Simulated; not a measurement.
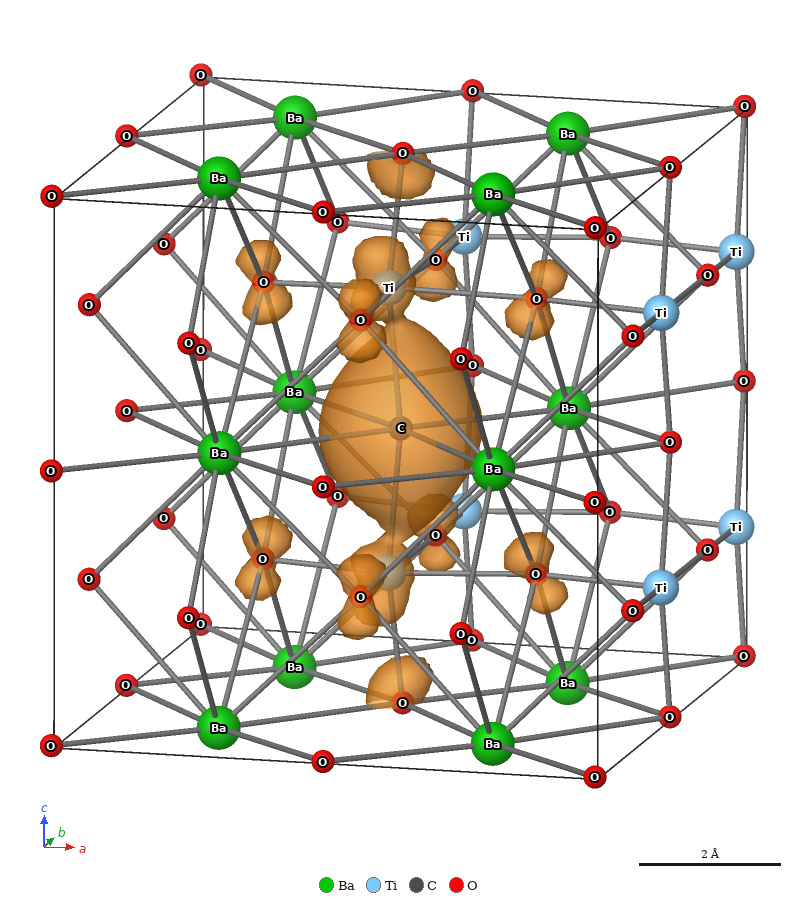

The picture shows: C on an oxygen site in BaTiO3 (40-site supercell, relaxed). Density of the Kohn–Sham states between −1.09 and −0.48 eV from the Fermi level (set midway between the highest filled and lowest empty level), scaled to one electron: orange surface at 0.02 1/Å³, in the supercell (defect at the centre) seen slightly off an axis.

Host space group R3m; k mesh 3×3×3, Gaussian smearing of 0.05 eV; spin-polarised. Periodic copies of the defect are only 8.0 Å apart, so its states may overlap. The defect started at one place with small seeded moments; other sites and spin states weren't tried.

The calculation used DFT PBE, scalar-relativistic, plane waves, PAW.

In a PAW calculation such maps are meaningful between the atoms, not at the nuclei.

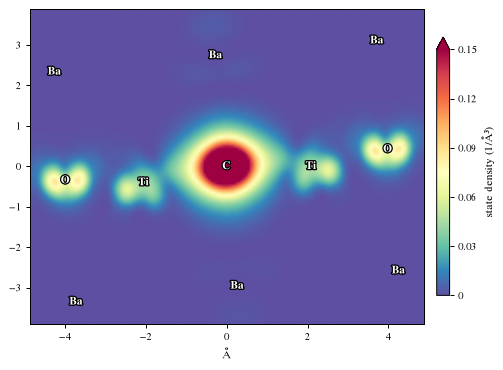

Second picture: a map on a plane through the defect site (centre) and two of its neighbours; periodic copies of the defect may show near the edges.

**Describe this state.**

The summed density of these states is localised: about 90 % of it stands above the even share that like atoms far from the site hold, and about 85 % lies on the 15 atoms within 3.0 Å of the site, out of 40. The largest shares are on the C atom at the site (50 %).
- Shares are sums over atomic cells sized by the Bader volumes.
- Projected on a minimal set of atomic orbitals, a measure other than the cells, its character is C 2p (55 %), O 2p (30 %) and Ti 3d (15 %).
- The window holds 3.3 one-electron states a cell.
- The perfect supercell's gap on this k mesh is 2.4 eV (semilocal functionals narrow gaps, and a coarse mesh can miss the band edges).

Run times: 9.1 min (state densities), 34 s (perfect supercell) and 11 min (neutral defect), on 4 threads of Arm Neoverse N1, with other jobs on the host.
